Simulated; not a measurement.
BP (4 atoms in the cell), run with an electronic-structure code.

```
crystal:
  lattice:
    - [3.2059891444, 0.0, 0.0]
    - [-1.6029945722, 2.7764680433, 0.0]
    - [0.0, 0.0, 5.317421309]
  atoms:
    - { symbol: B, position: [0.6666666667, 0.3333333333, 0.500390237] }
    - { symbol: B, position: [0.3333333333, 0.6666666667, 0.000390237] }
    - { symbol: P, position: [0.6666666667, 0.3333333333, 0.874609763] }
    - { symbol: P, position: [0.3333333333, 0.6666666667, 0.374609763] }
basis:
  ecutwfc: 420
  ecutrho_ratio: 1
kpoints:
  mp_grid: { grid: [12, 12, 6] }
hamiltonian:
  xc: pbe
scf:
  occupations: { method: gaussian, width: 0.02 }
  max_iter: 100
output:
  forces: true
  eigenvalues: true
  stress: true
```

Launched with:
```bash
dft run input.yaml --threads 1 --pin off --max-ram 2560MiB --backend cpu --events-out ev --progress --plain --runs-dir out
```

**How does the iteration go?**

The run converged; it took 6 iterations. The residual falls at every step. The program put off closing at iteration 5, as it still lacked some of its checks. The input holds an odd setting (a density cutoff under four times that of the waves). The SCF closed; whether the result suffers isn't judged here.

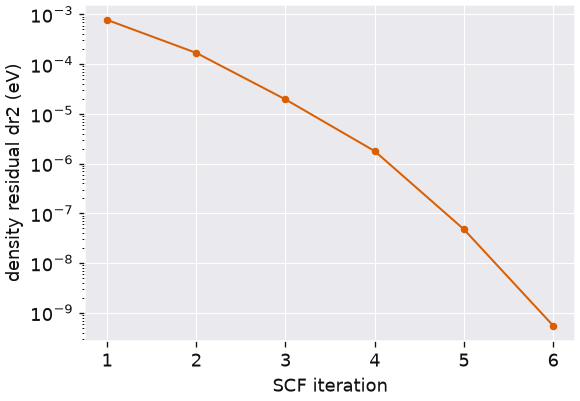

SCF iterations of a calculation: density residual dr2. The starting density is a sum of atomic densities corrected by a trained network, so the first residual is already small.

The run behind this (4 atoms in its input) needed 3.1 s of wall time on one thread of Intel Xeon Platinum 8488C (Sapphire Rapids), with a peak memory of 0.38 GiB. The host was shared, and the program was a development build.
